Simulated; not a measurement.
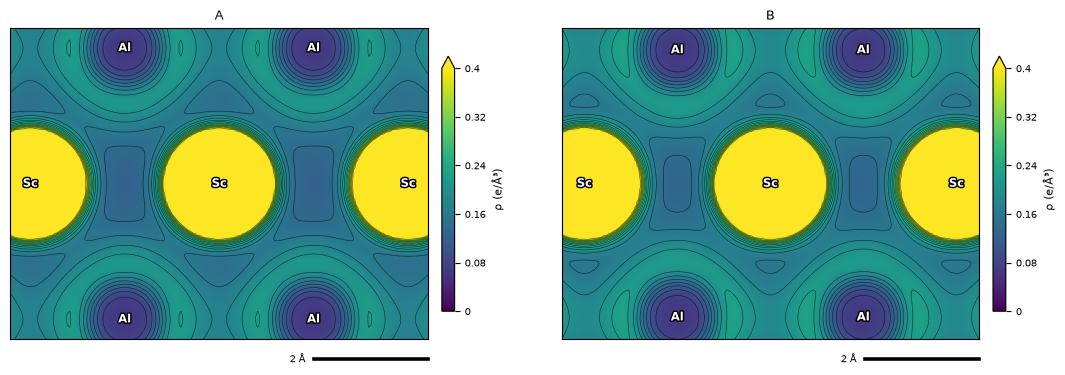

ScAl. The valence charge density (pseudo) of two cells that differ in size, on the (011̄) plane of each (indices in the axes of the calculation cell), at one length scale and on one colour scale: A has 18.9 Å³ an atom and B 18.0.

Space group P4/mmm; a cell that goes back to a database of computed crystals (as listed there, or changed since), not necessarily the ambient phase.

Computed with DFT PBEsol, scalar-relativistic, plane waves, PAW.

In a PAW calculation such maps are meaningful between the atoms, not at the nuclei.

The larger cell:

```
Sc Al
1.0
     3.31979    0.00000    0.00000
     0.00000    3.31979    0.00000
     0.00000    0.00000    3.42090
Sc Al
1 1
Direct
  0.50000 0.50000 0.50000
  0.00000 0.00000 0.00000
```

The smaller cell: a = 3.269 Å, b = 3.269 Å, c = 3.370 Å, α = 90.00°, β = 90.00°, γ = 90.00°.

### What changes from the larger cell to the smaller?

From the larger cell to the smaller, the shortest Sc–Sc contact goes from 3.32 to 3.27 Å, and the density at its midpoint from 0.12 to 0.13 e/Å³; Sc–Al goes from 2.90 to 2.86 Å; the pressure goes from −0.6 to 3.4 GPa.

Of two timed runs behind this (PBEsol single point; inputs of 2 atoms), the shorter took 8.3 s of wall time and the longer 8.7 s, on one thread of Arm Neoverse V1. Launch command: `dft run input.yaml --threads 1 --pin off --max-ram 2560MiB --backend cpu --events-out ev --progress --plain --runs-dir out`. The hosts were shared, and the program was a development build.
